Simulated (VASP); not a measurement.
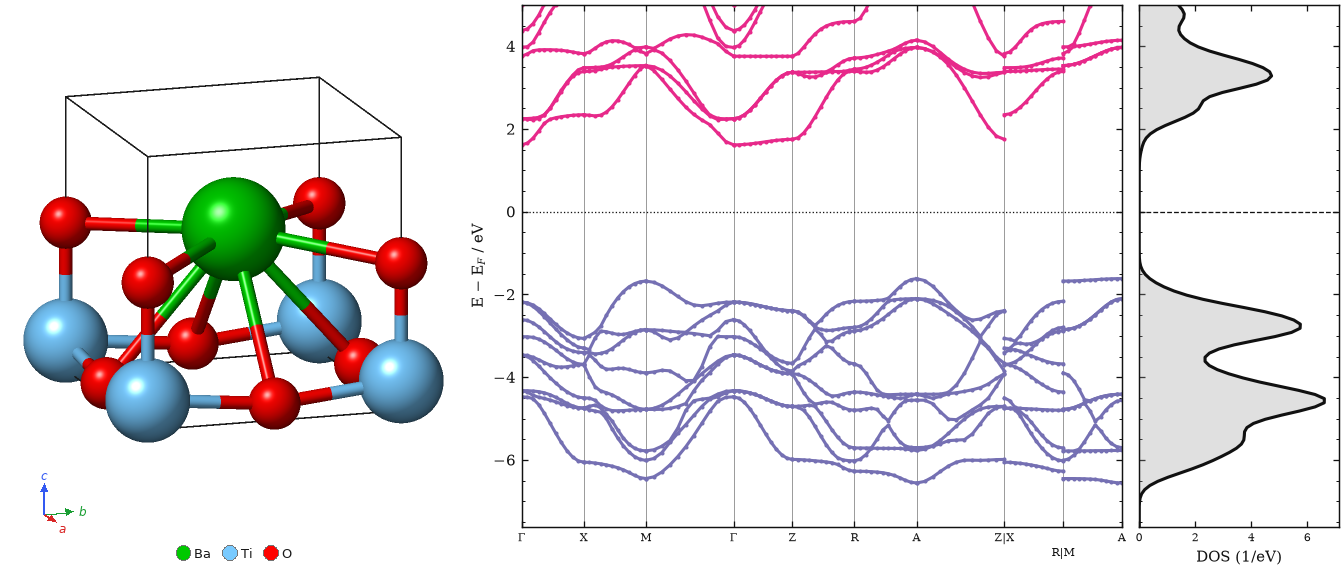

Band structure and density of states, beside the structure. Energies are counted from the Fermi level, put mid-gap where there is a gap. The DOS curve is built from the levels of the k mesh with Gaussians 0.55 eV wide, which also blur the band edges; ripples of that width can come from the mesh.

This input was run:

POSCAR:
```
BaTiO3                                  
1.0
    3.9965374438      0.0000000000      0.0000000000
    0.0000000000      3.9965374438      0.0000000000
    0.0000000000      0.0000000000      4.2194901027
  Ba              Ti              O             
     1     1     3
Direct
     0.5000000000000000    0.5000000000000000    0.5897714823185041
     0.0000000000000000    0.0000000000000000    0.1086709239354562
     0.0000000000000000    0.5000000000000000    0.0612164646736844
     0.5000000000000000    0.0000000000000000    0.0612164646736844
     0.0000000000000000    0.0000000000000000    0.5391216543986843
```

INCAR.step1:
```
SYSTEM = BaTiO3
  PREC = Accurate
  ENCUT = 450
  EDIFF = 1E-5
  ISMEAR = 0
  SIGMA = 0.02
  LREAL = .FALSE.
  LASPH = .TRUE.
  NELM = 120
  ALGO = Normal
  ISIF = 2
  LWAVE = .TRUE.
  LCHARG = .FALSE.
  LMAXMIX = 4
  NBANDS = 28
  KPAR = 4
  GGA = PE
```

INCAR.step2:
```
SYSTEM = BaTiO3
  PREC = Accurate
  ENCUT = 450
  EDIFF = 1E-6
  ISMEAR = 0
  SIGMA = 0.02
  LREAL = .FALSE.
  LASPH = .TRUE.
  NELM = 120
  ALGO = Normal
  ISIF = 2
  LWAVE = .FALSE.
  LCHARG = .FALSE.
  LMAXMIX = 4
  GGA = PE
  LHFCALC = .TRUE.
  HFSCREEN = 0.2
  PRECFOCK = Fast
  NBANDS = 28
  KPAR = 4
  ISTART = 1
```

KPOINTS:
```
regular mesh
0
G
  6 6 6
  0 0 0
```

KPOINTS_OPT:
```
path GXMGZRAZ,XR,MA
12
line-mode
reciprocal
 0.0000000000  0.0000000000  0.0000000000  G
 0.0000000000  0.5000000000  0.0000000000  X

 0.0000000000  0.5000000000  0.0000000000  X
 0.5000000000  0.5000000000  0.0000000000  M

 0.5000000000  0.5000000000  0.0000000000  M
 0.0000000000  0.0000000000  0.0000000000  G

 0.0000000000  0.0000000000  0.0000000000  G
 0.0000000000  0.0000000000  0.5000000000  Z

 0.0000000000  0.0000000000  0.5000000000  Z
 0.0000000000  0.5000000000  0.5000000000  R

 0.0000000000  0.5000000000  0.5000000000  R
 0.5000000000  0.5000000000  0.5000000000  A

 0.5000000000  0.5000000000  0.5000000000  A
 0.0000000000  0.0000000000  0.5000000000  Z

 0.0000000000  0.5000000000  0.0000000000  X
 0.0000000000  0.5000000000  0.5000000000  R

 0.5000000000  0.5000000000  0.0000000000  M
 0.5000000000  0.5000000000  0.5000000000  A
```

System: BaTiO3, space group P4mm, 5 atoms in the cell.

Computed with VASP 6.6.1: HSE06, VASP PAW PBE potentials, release 64 (Ba_sv, Ti_sv, O), no spin polarisation, no spin-orbit coupling, 6×6×6 k mesh, 450 eV cutoff, Gaussian smearing of 0.02 eV.

> Is there a gap? Give its size, its kind and where the band edges lie.

A wide-gap semiconductor or insulator. The gap along this path is 3.23 eV and indirect, from the valence-band top at A to the conduction-band bottom at Γ; the smallest direct gap is 3.80 eV, at Γ. At M the top valence band lies only 0.06 eV lower.

> What are the direct gaps at Γ, M and Z?

The direct gaps are 3.80 eV at Γ, 5.21 eV at M and 4.14 eV at Z.

> How much do the top valence band and the lowest conduction band disperse along the path?

The top valence band spans 1.5 eV and the lowest conduction band 2.4 eV.

> How many bands meet at the valence-band top?

The top valence level at A is a single band, not degenerate (spin aside).

The PAW data sets were made with another functional. The cell was derived from a database entry in an earlier step, so it needn't be the measured one.

The HSE06 band structure behind this (5 atoms in its input) took 2 h of wall time on 4 MPI ranks of Intel Xeon Platinum 8488C (Sapphire Rapids). The command was `mpirun -np 4 vasp_std > vasp.out`. The host was shared with other jobs.
